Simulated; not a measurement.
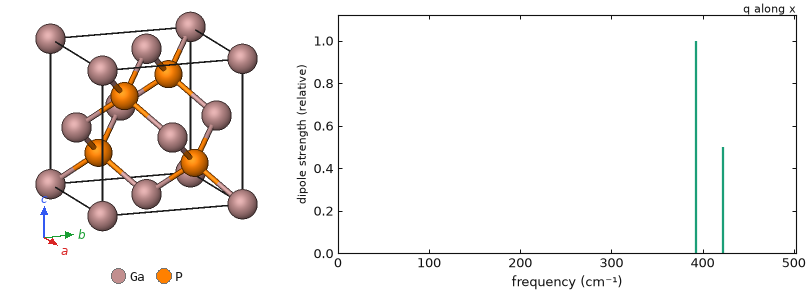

The plot gives the computed polar optical modes, transverse and longitudinal, approaching the zone centre along x for GaP, space group F-43m (No. 216). The spectrum is scaled to its strongest line. The conventional cell is drawn beside the plot.

Structure:
```cif
data_structure
_symmetry_space_group_name_H-M 'P 1'
_symmetry_Int_Tables_number 1
_cell_length_a 3.7457
_cell_length_b 3.7457
_cell_length_c 3.7457
_cell_angle_alpha 60.000
_cell_angle_beta 60.000
_cell_angle_gamma 60.000
_cell_volume 37.16
loop_
_atom_site_label
_atom_site_type_symbol
_atom_site_fract_x
_atom_site_fract_y
_atom_site_fract_z
_atom_site_occupancy
Ga1 Ga 0.00000 0.00000 0.00000 1
P1 P 0.75000 0.75000 0.75000 1
```

Calculation: optical phonons of an insulator on the approach to the zone centre along x, y and z with the field of polar modes, imaginary frequencies are negative; plane waves with PAW datasets. Level: PBEsol, no spin polarisation.

- wave cutoff: 420 eV
- k mesh: 10×10×10
- occupations: fixed
- pressure: 8 GPa

Which of the stronger lines are transverse and which longitudinal?

Answer. The transverse (TO, twofold) lines lie at 392.8 and the longitudinal (LO) ones at 422.0 cm⁻¹, the same along x, y and z by the cubic symmetry.

Note: response not fully shown to be converged on the k mesh.

Timing: the PBEsol phonon run behind this needed 38 s on one thread of Intel Xeon 6975P-C (Granite Rapids), with a peak memory of 0.68 GiB. Command: `dft run input.yaml --threads 1 --pin off --max-ram 3072MiB --backend cpu --events-out ev --progress --plain --runs-dir out`. The host was shared, so the time is rough. The program was a development build.
